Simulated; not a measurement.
Run report: TiAl, geometry relaxation (part 1 of 2)

System: TiAl (slab, 6 atoms in the cell).
Method: DFT PBE, scalar-relativistic, plane waves, PAW, PAW set soft_1, no spin polarisation.

The structure derives from an entry of the Crystallography Open Database. The input holds or restrains some coordinates. Figures and captions count atoms from 1; the log counts them from 0 in places.

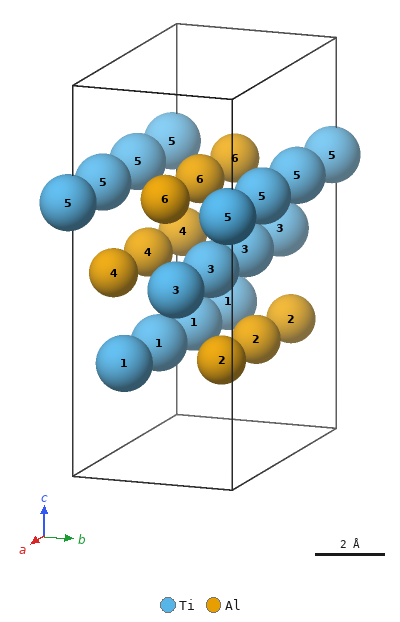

**Figure 1.** The starting structure (spheres-only view of the 3 × 1 repeat of the cell, with the vacuum cut short, seen slightly off an axis; atoms are numbered from 1 in the order of the input). An atom can appear more than once, as a periodic image.

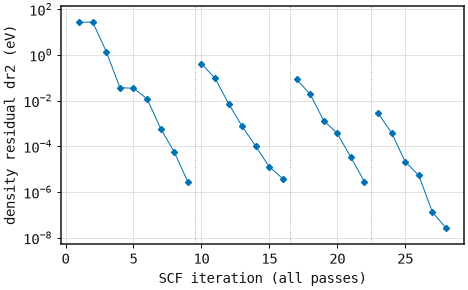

**Figure 2.** Convergence of the self-consistent field: density residual dr2 against the SCF iteration. The dotted lines part the SCF passes of the relaxation: geometry steps, rejected trials and re-solves on a re-selected basis. The passes take 9, 7, 6 and 6 iterations.

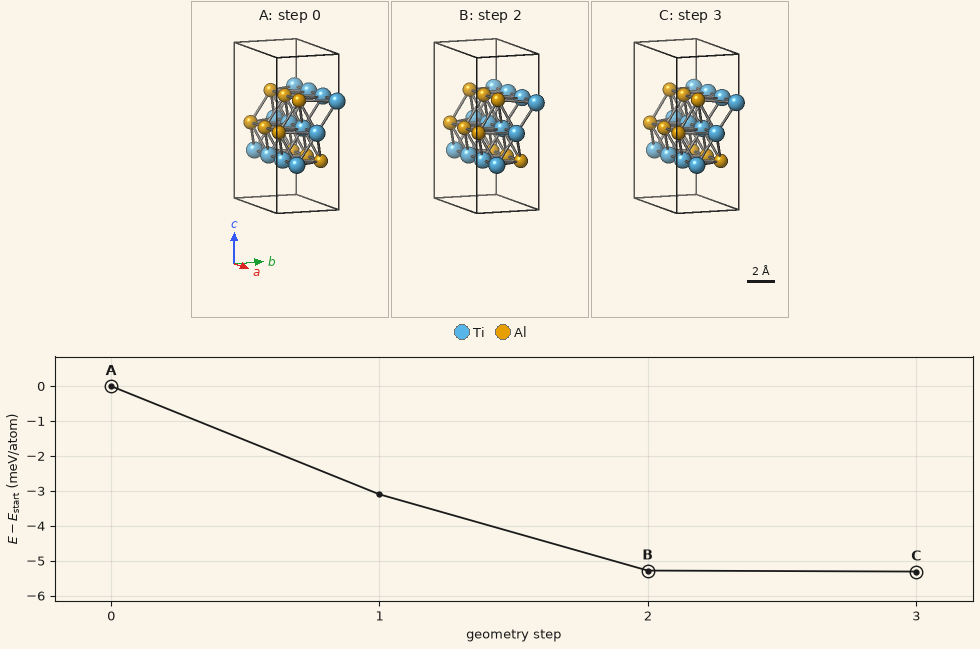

**Figure 3.** Frames of the restrained relaxation (ball-and-stick view of the 3 × 1 repeat of the cell, with the vacuum cut short, seen slightly off an axis) above the curves, on which the letters mark them (the first geometry is step 0 here and step 1 in the log).

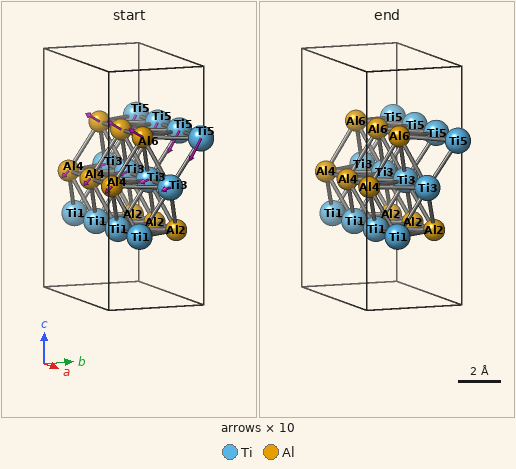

**Figure 4.** Before (left) and after (right) the restrained relaxation, at one scale (ball-and-stick view of the 3 × 1 repeat of the cell, with the vacuum cut short, seen slightly off an axis). The pink arrows give the displacements, magnified 10 times. Over 3 geometry steps the energy falls by 5.3 meV per atom. The largest force component left free by the constraints goes from 0.41 to 0.0019 eV/Å. The largest move is that of Ti5, 0.13 Å. By element the largest moves are Ti 0.13 Å, Al 0.09 Å. The lattice vectors keep their values. Among the contacts that change: Ti3–Ti5 2.822 → 2.738 Å, Ti3–Al6 2.852 → 2.910 Å, Al4–Ti5 2.852 → 2.799 Å, Al2–Al4 2.822 → 2.771 Å. (Atoms are counted from 1 in the order of the input.)

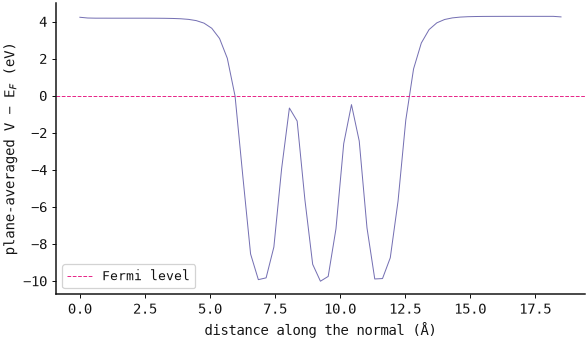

**Figure 5.** Plane average of the electrostatic potential energy of an electron across the cell, from the Fermi level. The vacuum level lies 4.28 eV above the Fermi level on the upper side and 4.18 eV on the lower.

These pictures come from the run below.

**Input**
```yaml
crystal:
  lattice:
    - [2.8218574242, 0.0, 0.0]
    - [0.0, 4.9580382204, 0.0]
    - [0.0, 0.0, 18.6404605125]
  atoms:
    - { symbol: Ti, position: [0.0, 0.32392942, 0.3755272031] }
    - { symbol: Al, position: [0.5, 0.82392942, 0.3755272031] }
    - { symbol: Ti, position: [0.0, 0.64785884, 0.5] }
    - { symbol: Al, position: [0.5, 0.14785884, 0.5] }
    - { symbol: Ti, position: [0.0, 0.97178826, 0.6244727969] }
    - { symbol: Al, position: [0.5, 0.47178826, 0.6244727969] }
basis:
  ecutwfc: 420
kpoints:
  mp_grid: { grid: [10, 6, 1] }
hamiltonian:
  xc: pbe
  pseudopotentials: { kind: paw, paw: { folder: soft_1 } }
scf:
  occupations: { method: gaussian, width: 0.1 }
output:
  forces: true
  eigenvalues: true
relax:
  adjacent_minimum: "off"
  f_tol: 0.03
  max_steps: 50
  constraints: [{ sites: [0, 1] }]
efield:
  axis: 3
  dipole_correction: true
  ramp_width: 0.04
```

Run as:
```bash
dft run input.yaml --threads 4 --pin off --max-ram 12288MiB --backend cpu --events-out ev --progress --plain --runs-dir out
```

**The program's output**
```
Engine: dft, x86_64-unknown-linux-gnu
Pseudopotentials: kind: paw
Pseudopotential: Ti, paw, valence charge 12, recommended cutoff 420 eV (normal), [file]
Pseudopotential: Al, paw, valence charge 3, recommended cutoff 420 eV (normal), [file]
Functional definition: PBE
  parameter kappa = 0.804
  parameter beta = 0.06672455060314922
  exchange = pbe_x(kappa = kappa, mu = beta*pi^2/3)
  correlation = pbe_c(beta = beta)
Crystal: 6 atoms, lattice volume = 260.796 Å³
Basis set: ecut = 420 eV, 5143 PW (Γ), exchange–correlation on 40×72×250 points (8 copies of the dense FFT grid, shifted against one another)
Bands: 29, of which v1, the nominal top of the filled ones, is band 23 counted from 1 (22 counted from 0)
Symmetry: 2 space group operations
k-points: 24 of 60 (time reversal used)
Non-local potential: Ti, projectors of the file, l = 0: 3, l = 1: 2, l = 2: 3, l = 3: 1
Non-local potential: Al, projectors of the file, l = 0: 2, l = 1: 2, l = 2: 1
PAW form: soft (Blöchl's): semilocal exchange-correlation on the pseudo side does not see the compensation charge
PAW one-centre angular grid: Ti, 590 points (default); XC on 64 Gauss nodes
PAW one-centre angular grid: Al, 110 points (default); XC on 64 Gauss nodes
Initial density: superposition of atomic densities (neutral atoms: chi_scale 0, normalization atom)
Initial wavefunctions: pseudopotential atomic-orbital guess
Functional: x = pbe(κ = 0.804, μ = 0.2195149727645171), c = pbe(β = 0.06672455060314922)
SCF iter   1: F=—  HF=-9113.970141 eV  |F-HF|=—  |Δ(HF+E_count)|=         —  Δρ=4.02e-2  dr2=2.66e1  ethr=3.10e-3  p=0.000 e·Å  D=2.19e-14 V/Å  ΔV_dip=-0.00 eV  dr2_dipole=6.02e-10  V_vac-E_F(+/−)=7.54/7.54 eV  ⟨swp⟩=8.8  Hψ=3780  notcnv=0
efield: sawtooth ramp at fractional position 0.9800 (placed from the atoms, in the widest stretch of the axis that holds none; the zero of the levels goes with the place), width 0.0400; the density the first Hamiltonian is built on has a dipole p = 0.000 e·Å; the dipole correction subtracts the counter field D = 2.19e-14 V/Å, which shifts the + side's vacuum level by -0.00 eV against the − side's; the planar-averaged density in the ramp window peaks in size at 1.2e-6 e/Å³
preconditioner: auto → LDOS  [metal: Δε(μ)=0.023 eV  Ē_g=3.864 eV  σ=0.100 eV  W_gap=0.13  n_scr=30 (ndim 8)  ℏωp=10.5 eV  f_vac=0.491  D(μ)=4.23/eV (n_scr^D=24)  β→1.0]
SCF iter   2: F=—  HF=-9112.416526 eV  |F-HF|=—  |Δ(HF+E_count)|=    1.55e0  Δρ=4.29e-2  dr2=2.75e1  ethr=3.10e-3  p=0.001 e·Å  D=4.92e-4 V/Å  ΔV_dip=-0.01 eV  dr2_dipole=1.54e-4  V_vac-E_F(+/−)=3.10/3.11 eV  ⟨swp⟩=4.1  Hψ=2032  notcnv=0  defer=24
SCF iter   3: F=—  HF=-9111.040007 eV  |F-HF|=—  |Δ(HF+E_count)|=    1.38e0  Δρ=9.85e-3  dr2=1.38e0  ethr=3.10e-3  p=0.000 e·Å  D=4.92e-5 V/Å  ΔV_dip=-0.00 eV  dr2_dipole=1.13e-6  V_vac-E_F(+/−)=5.11/5.11 eV  ⟨swp⟩=4.0  Hψ=1836  notcnv=0  defer=15
SCF iter   4: F=—  HF=-9110.944313 eV  |F-HF|=—  |Δ(HF+E_count)|=   9.57e-2  Δρ=2.93e-3  dr2=3.74e-2  ethr=3.06e-3  p=-0.000 e·Å  D=-1.17e-4 V/Å  ΔV_dip=0.00 eV  dr2_dipole=3.26e-7  V_vac-E_F(+/−)=4.38/4.38 eV  ⟨swp⟩=2.0  Hψ=869  notcnv=0  defer=13
SCF iter   5: F=—  HF=-9110.945435 eV  |F-HF|=—  |Δ(HF+E_count)|=   1.12e-3  Δρ=1.94e-3  dr2=3.47e-2  ethr=8.31e-5  p=-0.000 e·Å  D=-8.82e-6 V/Å  ΔV_dip=0.00 eV  dr2_dipole=2.40e-6  V_vac-E_F(+/−)=4.14/4.14 eV  ⟨swp⟩=3.6  Hψ=1521  notcnv=0  defer=13
SCF iter   6: F=—  HF=-9110.945939 eV  |F-HF|=—  |Δ(HF+E_count)|=   5.04e-4  Δρ=9.89e-4  dr2=1.21e-2  ethr=7.72e-5  p=-0.000 e·Å  D=-5.69e-6 V/Å  ΔV_dip=0.00 eV  dr2_dipole=1.50e-7  V_vac-E_F(+/−)=4.15/4.15 eV  ⟨swp⟩=1.0  Hψ=699  notcnv=0  defer=13
SCF iter   7: F=—  HF=-9110.945651 eV  |F-HF|=—  |Δ(HF+E_count)|=   2.88e-4  Δρ=2.99e-4  dr2=6.01e-4  ethr=2.69e-5  p=0.000 e·Å  D=1.12e-5 V/Å  ΔV_dip=-0.00 eV  dr2_dipole=3.47e-7  V_vac-E_F(+/−)=4.17/4.17 eV  ⟨swp⟩=1.1  Hψ=700  notcnv=0  defer=13
SCF iter   8: F=—  HF=-9110.945751 eV  |F-HF|=—  |Δ(HF+E_count)|=   1.00e-4  Δρ=9.32e-5  dr2=5.70e-5  ethr=1.33e-6  p=0.000 e·Å  D=2.32e-6 V/Å  ΔV_dip=-0.00 eV  dr2_dipole=2.80e-10  V_vac-E_F(+/−)=4.17/4.17 eV  ⟨swp⟩=2.0  Hψ=923  notcnv=0  defer=13
SCF iter   9: F=-9110.945760 eV  HF=-9110.945759 eV  |F-HF|=1.05e-6  |Δ(HF+E_count)|=   8.09e-6  Δρ=3.28e-5  dr2=2.82e-6  ethr=5.00e-8  p=0.000 e·Å  D=1.55e-6 V/Å  ΔV_dip=-0.00 eV  dr2_dipole=1.63e-9  V_vac-E_F(+/−)=4.17/4.17 eV  ⟨swp⟩=12.1  Hψ=3564  notcnv=0
SCF 1 converged in 9 iterations: F = -9110.945760 eV  dr2 = 2.82e-6
  greatest PAW one-centre occupation: 0.999 electrons in one spin orbital (limit 2), on the Ti atom at site 0 (counted from 0), in its partial waves of l = 0
relax step   1: F+E_penalty+E_count = -9110.94576010 eV  Δ(F+E_penalty+E_count) = +0.000e0 eV  max|allowed force component| = 4.136e-1 eV/Å  Δτ_max = 0.0000 Å  (9 SCF iters, dr2 threshold 2.25e-5 eV, accepted)
Initial density: handed on by an earlier stage of this run
Initial wavefunctions: those handed on with the density
iter 1 solved again at ethr=1.39e-3 eV; its pass at ethr=3.10e-3 eV (dr2=6.25e-1 eV) is discarded
SCF iter   1: F=—  HF=-9110.996331 eV  |F-HF|=—  |Δ(HF+E_count)|=         —  Δρ=7.54e-3  dr2=4.11e-1  ethr=1.39e-3  p=0.000 e·Å  D=1.55e-6 V/Å  ΔV_dip=-0.00 eV  dr2_dipole=2.90e-2  V_vac-E_F(+/−)=4.25/4.25 eV  ⟨swp⟩=1.2  Hψ=2930  notcnv=0  defer=11
efield: sawtooth ramp at fractional position 0.9800 (handed on by an earlier solve), width 0.0400; the density the first Hamiltonian is built on has a dipole p = 0.000 e·Å; the dipole correction subtracts the counter field D = 1.55e-6 V/Å, which shifts the + side's vacuum level by -0.00 eV against the − side's; the planar-averaged density in the ramp window peaks in size at 2.9e-6 e/Å³
preconditioner: auto → LDOS  [metal: Δε(μ)=0.041 eV  Ē_g=3.521 eV  σ=0.100 eV  W_gap=0.22  n_scr=30 (ndim 8)  ℏωp=10.5 eV  f_vac=0.522  D(μ)=5.73/eV (n_scr^D=28)  β→1.0]
SCF iter   2: F=—  HF=-9110.971708 eV  |F-HF|=—  |Δ(HF+E_count)|=   2.46e-2  Δρ=4.00e-3  dr2=9.65e-2  ethr=9.13e-4  p=-0.003 e·Å  D=-2.36e-3 V/Å  ΔV_dip=0.04 eV  dr2_dipole=1.62e-3  V_vac-E_F(+/−)=4.21/4.16 eV  ⟨swp⟩=2.1  Hψ=1036  notcnv=0  defer=13
SCF iter   3: F=—  HF=-9110.964857 eV  |F-HF|=—  |Δ(HF+E_count)|=   6.85e-3  Δρ=1.28e-3  dr2=7.44e-3  ethr=2.14e-4  p=-0.006 e·Å  D=-4.15e-3 V/Å  ΔV_dip=0.08 eV  dr2_dipole=6.62e-6  V_vac-E_F(+/−)=4.28/4.21 eV  ⟨swp⟩=2.5  Hψ=1252  notcnv=0  defer=14
SCF iter   4: F=—  HF=-9110.964025 eV  |F-HF|=—  |Δ(HF+E_count)|=   8.32e-4  Δρ=4.36e-4  dr2=7.50e-4  ethr=1.65e-5  p=-0.008 e·Å  D=-5.50e-3 V/Å  ΔV_dip=0.10 eV  dr2_dipole=9.36e-5  V_vac-E_F(+/−)=4.30/4.20 eV  ⟨swp⟩=2.6  Hψ=1197  notcnv=0  defer=18
SCF iter   5: F=—  HF=-9110.964232 eV  |F-HF|=—  |Δ(HF+E_count)|=   2.07e-4  Δρ=1.99e-4  dr2=1.01e-4  ethr=1.67e-6  p=-0.009 e·Å  D=-6.35e-3 V/Å  ΔV_dip=0.12 eV  dr2_dipole=6.79e-8  V_vac-E_F(+/−)=4.31/4.20 eV  ⟨swp⟩=2.4  Hψ=1062  notcnv=0  defer=18
SCF iter   6: F=—  HF=-9110.964339 eV  |F-HF|=—  |Δ(HF+E_count)|=   1.06e-4  Δρ=5.77e-5  dr2=1.28e-5  ethr=2.24e-7  p=-0.010 e·Å  D=-7.16e-3 V/Å  ΔV_dip=0.13 eV  dr2_dipole=8.42e-9  V_vac-E_F(+/−)=4.33/4.20 eV  ⟨swp⟩=2.0  Hψ=922  notcnv=0  defer=18
SCF iter   7: F=-9110.964343 eV  HF=-9110.964344 eV  |F-HF|=1.19e-6  |Δ(HF+E_count)|=   5.42e-6  Δρ=2.88e-5  dr2=3.81e-6  ethr=2.38e-8  p=-0.011 e·Å  D=-7.32e-3 V/Å  ΔV_dip=0.14 eV  dr2_dipole=9.76e-8  V_vac-E_F(+/−)=4.33/4.20 eV  ⟨swp⟩=12.0  Hψ=3301  notcnv=0
SCF 2 converged in 7 iterations: F = -9110.964343 eV  dr2 = 3.81e-6
relax step   2: F+E_penalty+E_count = -9110.96434294 eV  Δ(F+E_penalty+E_count) = -1.858e-2 eV  max|allowed force component| = 3.707e-1 eV/Å  Δτ_max = 0.1940 Å  (7 SCF iters, dr2 threshold 1.07e-5 eV, accepted)
```

A run of the PBE relaxation behind this (6 atoms in its input) took 15 s of wall time on 4 threads of Arm Neoverse V2, with a peak memory of 0.59 GiB. The host was shared with other jobs. The program was a development build.
